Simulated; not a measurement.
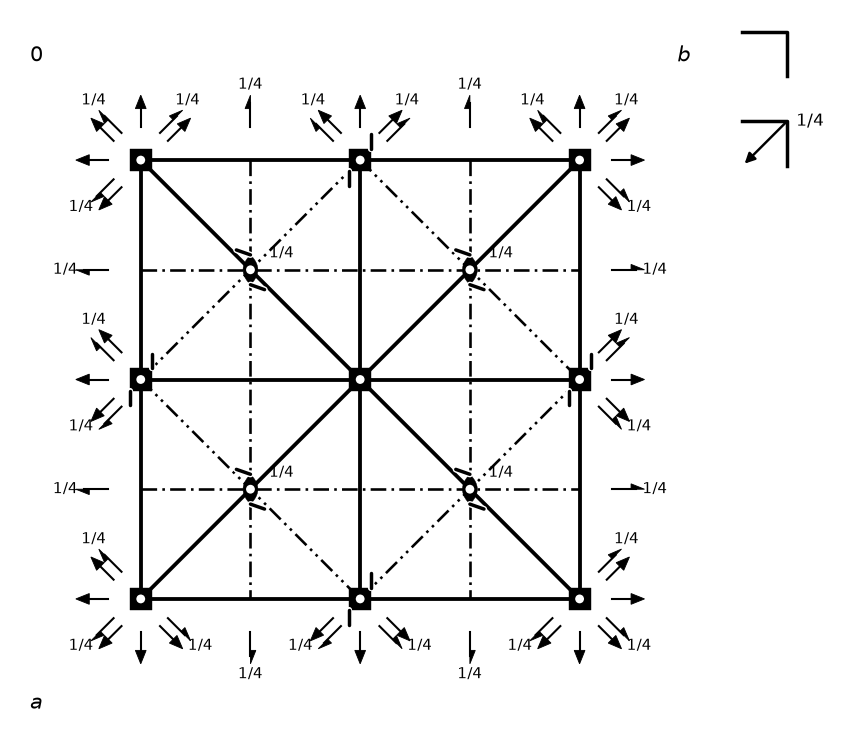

Symmetry elements of a space group, projected down c, computed from the operations of a computed or model structure of composition LiCl.

Symbols follow the International Tables: origin at the upper left, the third axis towards the viewer; heavy, dashed, dotted, dash-dotted and dash-dot-dot lines are mirror, in-plane glide, out-of-plane glide, diagonal (n; with arrows d) and double (e) glide planes seen edge on; arrows at the rim are 2 (full head) and 2₁ (half head) axes in the plane; the corner sign is a plane parallel to the page; fractions are heights. Handed screw axes carry their printed symbol instead of tails.

> Identify the space group.

I4/mmm, No. 139; body-centred tetragonal, point group 4/mmm, 32 general positions a cell.

> List the elements shown.

4₂ axes along c at (0, 1/2), (1/2, 0); 4 axes along c at (0, 0), (1/2, 1/2); 2₁ axes along c at (1/4, 1/4), (1/4, 3/4), (3/4, 1/4), (3/4, 3/4); inversion centres at (0, 0), (0, 1/2), (1/4, 1/4; c height 1/4), (1/4, 3/4; c height 1/4), (1/2, 0), (1/2, 1/2), (3/4, 1/4; c height 1/4), (3/4, 3/4; c height 1/4); mirror planes holding c and [1 1 0] or [−1 1 0]; e glide planes holding c and [1 1 0] or [−1 1 0]; mirror planes normal to a, at x = 0, 1/2; n glide planes normal to a, at x = 1/4, 3/4; mirror planes normal to b, at y = 0, 1/2; n glide planes normal to b, at y = 1/4, 3/4; a mirror plane normal to c at height 0; an n glide plane normal to c at height 1/4; 2 axes along [1 1 0] at heights 0, 1/4; 2 axes along [−1 1 0] at heights 0, 1/4; 2 axes along a at height 0; 2 axes along b at height 0; 2₁ axes along [1 1 0] at heights 0, 1/4; 2₁ axes along [−1 1 0] at heights 0, 1/4; 2₁ axes along a at height 1/4; 2₁ axes along b at height 1/4. Heights repeat every half period; positions are (a, b) fractions, modulo 1.

> Write the general positions (in any order).

For each centring vector (0, 0, 0), (1/2, 1/2, 1/2):
x, y, z
−x, −y, −z
−y, x, z
y, −x, −z
−x, −y, z
x, y, −z
y, −x, z
−y, x, −z
x, −y, −z
−x, y, z
−y, −x, −z
y, x, z
−x, y, −z
x, −y, z
y, x, −z
−y, −x, z

Timing: the PBE cell relaxation behind this (2 atoms in its input) took 14 s of wall time on 2 threads (processor not recorded). Command: `dft run input.yaml --threads 2 --pin off --max-ram 6144MiB --backend cpu --events-out ev --progress --plain --runs-dir out`. The program was a development build.
